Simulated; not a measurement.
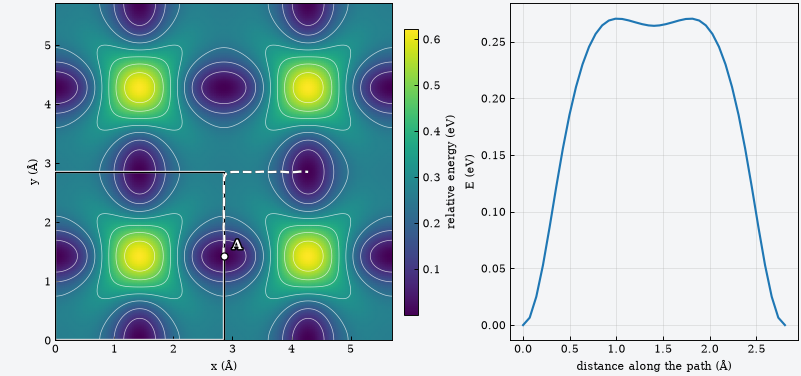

F on a W(100) slab cut from the Fm-3m phase, its upper half relaxed before the scan (12 atoms of substrate and one adsorbate in a 2 × 2 cell). F is moved over the surface cell; relaxed at each place: the height of the adsorbate's atoms; substrate rigid; the origin of the map has the adsorbate above W9. Places are given modulo a cell vector. The map is drawn in real space over the plane of the surface. The scan uses a 6 × 6 grid; 10 points were computed and 26 follow by symmetry. Places are given in fractions of the 1 × 1 surface cell. Energies are in eV, from the lowest grid point. The runs have no spin polarisation; a magnetic state may lie lower. Theory: DFT PBE, scalar-relativistic, plane waves, PAW. Settings: cutoff 420 eV, k-mesh 5×5×1, gaussian smearing 0.1 eV, no spin polarisation.

Drawn: a smooth colour map with a few white contour lines, a line along the lowest path, the outline of one cell of the 2 × 2 shown, the energy along the path at the right, the start A. Between grid points the surface is interpolated.

**Describe the path and its barrier.**

The easiest path leads from the well at a bridge site between two W atoms, (0/6, 3/6) of the cell vectors to a well of about the same depth at a bridge site between two W atoms, (3/6, 0/6) of the cell vectors. Its highest point lies about 0.27 eV above the bottom of the first well on the interpolated surface, at (0/6, 5/6) of the cell vectors [nearest 1 W at 1.93 Å]. This is the barrier on the constrained surface; relaxing the other coordinates would change it. On the way the path dips through a shallower well, about 0.0063 eV deep.

PAW datasets: the set soft_1.

A run of the calculation behind this (13 atoms in its input) took 14 min of wall time on 4 threads of Intel Xeon at 2.5 GHz (Skylake/Cascade Lake). The command was `dft run input.yaml --threads 4 --pin off --max-ram 12288MiB --backend cpu --events-out ev --progress --plain --runs-dir out`. The host was shared, so the time is rough. The program was a development build.
